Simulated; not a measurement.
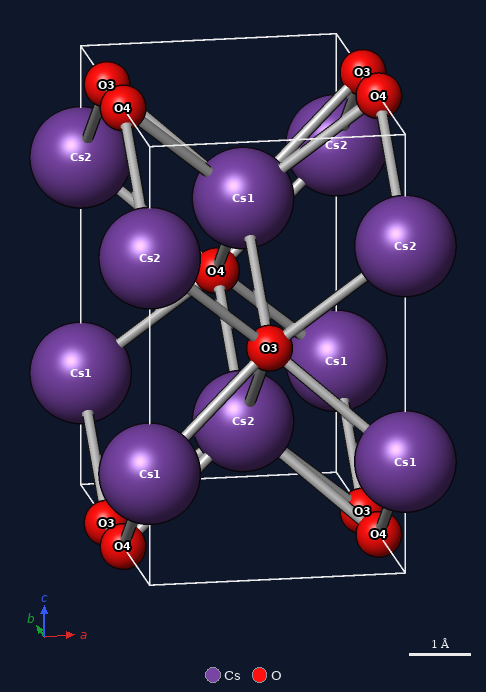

The starting point is solid CsO (set up in Immm). A ball-and-stick model of the conventional cell (2 times the calculation's cell), seen slightly off an axis. Lengths and directions refer to the drawn axes.

Computed with DFT r2SCAN, scalar-relativistic, plane waves, PAW. Set-up: plane-wave cutoff 500 eV; k-point mesh 8 × 8 × 8; occupations gaussian; smearing width 0.02 eV; no spin polarisation.

The variant: The volume is changed by −6.0 %. The cell's shape and the atoms are relaxed at that volume.

The input:
```yaml
crystal:
  lattice:
    - [-2.110479783, 3.1610129295, 3.7061209094]
    - [2.110479783, -3.1610129295, 3.7061209094]
    - [2.110479783, 3.1610129295, -3.7061209094]
  atoms:
    - { symbol: Cs, position: [0.2521767593, 0.2521767593, 0.0] }
    - { symbol: Cs, position: [0.7478232407, 0.7478232407, 0.0] }
    - { symbol: O, position: [0.6169383633, 0.0, 0.6169383633] }
    - { symbol: O, position: [0.3830616367, 0.0, 0.3830616367] }
basis:
  ecutwfc: 500
kpoints:
  mp_grid: { grid: [8, 8, 8] }
hamiltonian:
  xc: r2scan
scf:
  occupations: { method: gaussian, width: 0.02 }
output:
  forces: true
  stress: true
  eigenvalues: true
relax:
  adjacent_minimum: "off"
  f_tol: 0.01
  max_steps: 30
  cell: { stress_tol: 0.1, fix: [volume] }
```

Launched with:
```bash
dft run input.yaml --threads 1 --pin off --max-ram 2560MiB --backend cpu --events-out ev --progress --plain --runs-dir out
```

### What does the calculation give for the changed structure?

The energy rises by 8.3 meV per atom. The pressure goes from 0.0 to 1.8 GPa. The gap on the k-mesh: 2.14 eV before, 2.28 eV after. The volume changes by −6.0 %, with a 4.316 → 4.209 Å (−2.5 %), b 6.459 → 6.321 Å (−2.1 %), c 7.549 → 7.435 Å (−1.5 %). The largest moves relative to the cell, 0.030 Å, are those of Cs1 and Cs2. Cs2 goes along +c. By element the largest moves are Cs 0.030 Å, O 0.013 Å. Near-neighbour distances before and after: Cs–O 3.137 → 3.048 Å, Cs–O 2.943 → 2.904 Å, O–O 1.497 → 1.491 Å. The space group stays Immm (No. 71).

Drawn alike, the variant:

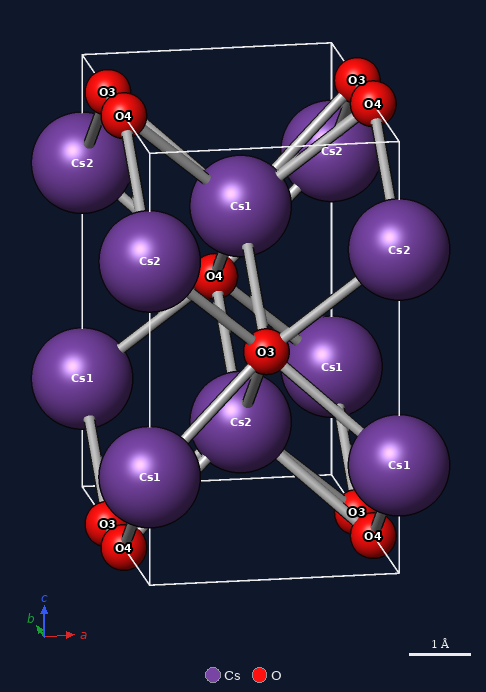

Wall-clock times with 4 atoms in the input: r2SCAN fixed-volume relaxation, 1.7 min; r2SCAN cell relaxation, 1.9 min. They ran on one thread of Arm Neoverse V2. Each time covers all that its run computed. The hosts were shared, so the times are rough. The program was a development build.
